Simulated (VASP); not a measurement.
**A series of single points on Be2B**

System: Be2B (3 atoms in the cell).
Method: Kohn-Sham DFT of a periodic cell, PBE, VASP PAW PBE potentials, recommended, no spin polarisation (VASP 6.6.1).

The 7 runs differ only in the geometry, by an even scaling of the cell at fixed fractional positions. The structure derives from an entry of the Crystallography Open Database.

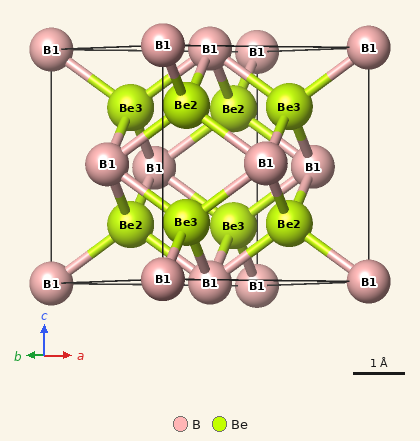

Figure 1. The structure of run 4 (ball-and-stick view of the cell 4 times as large as that of the calculation, set on its symmetry axes, seen at an oblique angle; atoms are numbered from 1 in the order of the input).

## INCAR of run 4
```
PREC = Accurate ; ENCUT = 520
EDIFF = 1E-7 ; ISMEAR = -1
SIGMA = 0.05 ; LREAL = F
LASPH = T ; NELM = 80
ALGO = Normal ; ISIF = 2
LWAVE = F ; LCHARG = F
GGA = PE ; NBANDS = 10
```

## KPOINTS of run 4
```
regular mesh
0
Gamma
  10 10 10
```

## POSCAR of run 4
```
Be2B
1.0
    0.0000000000      2.3350000000      2.3350000000
    2.3350000000      0.0000000000      2.3350000000
    2.3350000000      2.3350000000      0.0000000000
B Be
1 2
Direct
    0.0000000000      0.0000000000      0.0000000000
    0.7500000000      0.7500000000      0.7500000000
    0.2500000000      0.2500000000      0.2500000000
```

Command:
```bash
cat potpaw_PBE.64/B/POTCAR potpaw_PBE.64/Be/POTCAR > POTCAR
mpirun -np 1 vasp_std > vasp.out
```

Run 6 has the same physical settings and fractional positions; its lattice vectors (Å) are:
```
   0.000000    2.365727    2.365727
   2.365727    0.000000    2.365727
   2.365727    2.365727    0.000000
```

## Results, with one run withheld

| run | volume per atom (Å³) | free energy per atom, from the lowest run given (meV) | pressure (GPa) |
| --- | --- | --- | --- |
| 1 | 7.978 | 0.00 | −0.40 |
| 2 | 8.148 | 1.95 | −3.33 |
| 3 | 8.318 | 6.86 | −5.99 |
| 4 | 8.487 | 14.48 | −8.42 |
| 5 | 8.657 | 24.56 | −10.64 |
| 6 | 8.827 | ? | ? |
| 7 | 8.997 | 51.24 | −14.50 |

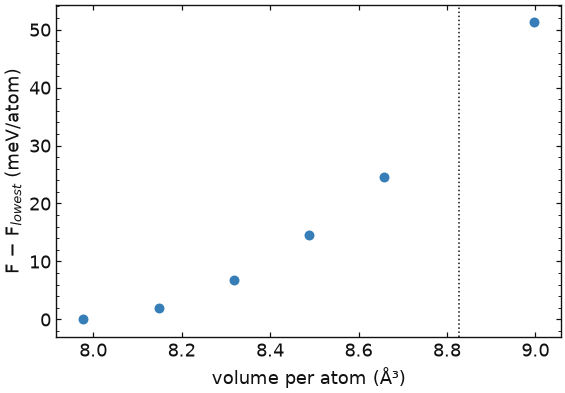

Figure 2. Free energy per atom of the runs given; the dotted line marks run 6.

What should run 6 give?

A cubic polynomial in V^(−2/3) (the Birch–Murnaghan form), fitted to the 6 runs given, misses them by at most 0.01 meV per atom. With x = V^(−2/3) − 0.24162 Å⁻², it reads F = 11.144 − 2432.5 x + 1.3346e+05 x² − 97662 x³ (meV per atom). At run 6 it gives 36.89 meV per atom, and the run itself gives 36.88. The slope of the fit gives a pressure −dF/dV of −12.60 GPa there, and the run prints −12.66 GPa. The two needn't agree exactly: the fit is approximate, and the printed stress carries an error of its own. The fit has no minimum inside this range.

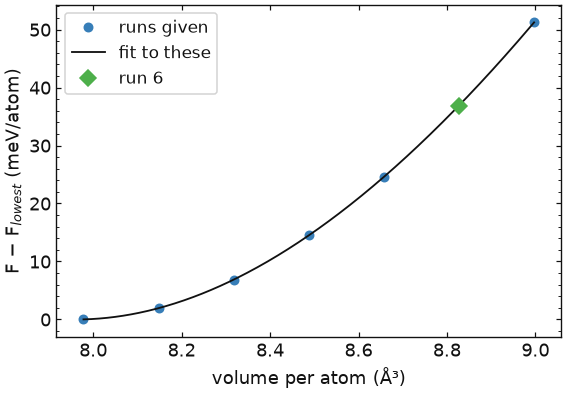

Figure 3. The fit and the withheld run.

## OSZICAR and lines of OUTCAR (run 6)
```
N       E                     dE             d eps       ncg     rms          rms(c)
DAV:   1    -0.364940452082E+00   -0.36494E+00   -0.29662E+03   940   0.566E+02
DAV:   2    -0.139849956972E+02   -0.13620E+02   -0.12958E+02  1350   0.952E+01
DAV:   3    -0.143483403784E+02   -0.36334E+00   -0.34792E+00  1266   0.115E+01
DAV:   4    -0.143491034289E+02   -0.76305E-03   -0.76268E-03  1256   0.511E-01
DAV:   5    -0.143491053272E+02   -0.18983E-05   -0.18981E-05  1200   0.241E-02    0.286E+00
DAV:   6    -0.140491242646E+02    0.29998E+00   -0.49697E-01  1082   0.332E+00    0.143E+00
DAV:   7    -0.140020095218E+02    0.47115E-01   -0.13503E-01  1274   0.184E+00    0.582E-01
DAV:   8    -0.139997981389E+02    0.22114E-02   -0.47078E-03  1144   0.703E-01    0.613E-02
DAV:   9    -0.139997814742E+02    0.16665E-04   -0.64967E-05  1174   0.575E-02    0.297E-02
DAV:  10    -0.139997925204E+02   -0.11046E-04   -0.20506E-05  1088   0.364E-02    0.332E-03
DAV:  11    -0.139997919311E+02    0.58938E-06   -0.27956E-06  1150   0.917E-03    0.178E-03
DAV:  12    -0.139997918168E+02    0.11425E-06   -0.29946E-07  1142   0.353E-03    0.121E-04
DAV:  13    -0.139997918173E+02   -0.48826E-09   -0.81081E-09   634   0.683E-04
   1 F= -.13999792E+02 E0= -.13995958E+02  d E =-.766790E-02
[... from OUTCAR:]
  free energy    TOTEN  =       -13.99979182 eV
  energy without entropy =      -13.99212392  energy(sigma->0) =      -13.99595787
 E-fermi :   4.4097     XC(G=0): -10.4112     alpha+bet :-13.8039
  free  energy   TOTEN  =       -13.9997918173 eV
  energy  without entropy=      -13.9921239214  energy(sigma->0) =      -13.99595787
```

Wall times with 3 atoms in the input: PBE equation of state (6 runs), 3.6 to 6.8 s each; PBE single point, 6.6 s. They ran on one MPI rank of Intel Xeon 6975P-C (Granite Rapids). Each time covers all that its run computed. The hosts were shared with other jobs.
